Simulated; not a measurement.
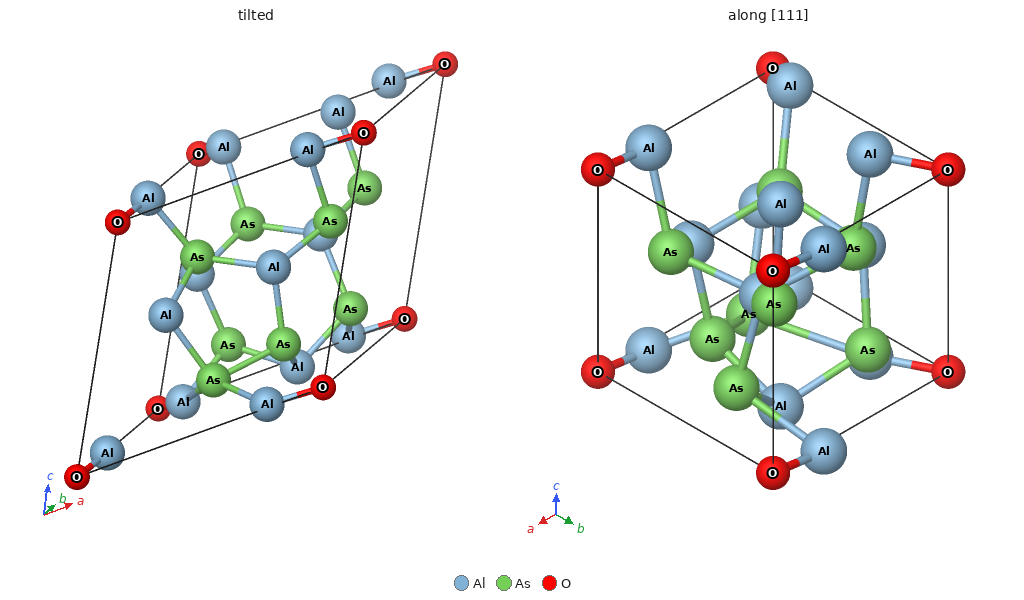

Crystal structure, ball-and-stick style, seen slightly off an axis and along [111]. One simulation cell is outlined, and atoms on its boundary appear in each equivalent place. Some atoms of the next cells are drawn as well. Cell: a = 8.027 Å, b = 8.027 Å, c = 8.027 Å, α = 60.00°, β = 60.00°, γ = 60.00°.

- Chemical formula Al8As8O.
- Apart from translations it has no symmetry (space group P1).
- The cell has 17 atoms, namely 8 Al, 8 As, 1 O.

Its origin is a structure listed in the Materials Project, repeated into a supercell with a point defect put in. Later steps of the study changed the cell or its atoms. It went into a calculation with the program.

Cost: the PBEsol path search behind this (17 atoms in its input) took 16 min on 4 threads of Arm Neoverse V1, with a peak memory of 2.1 GiB. The host was shared, so the time is rough. The program was a development build.
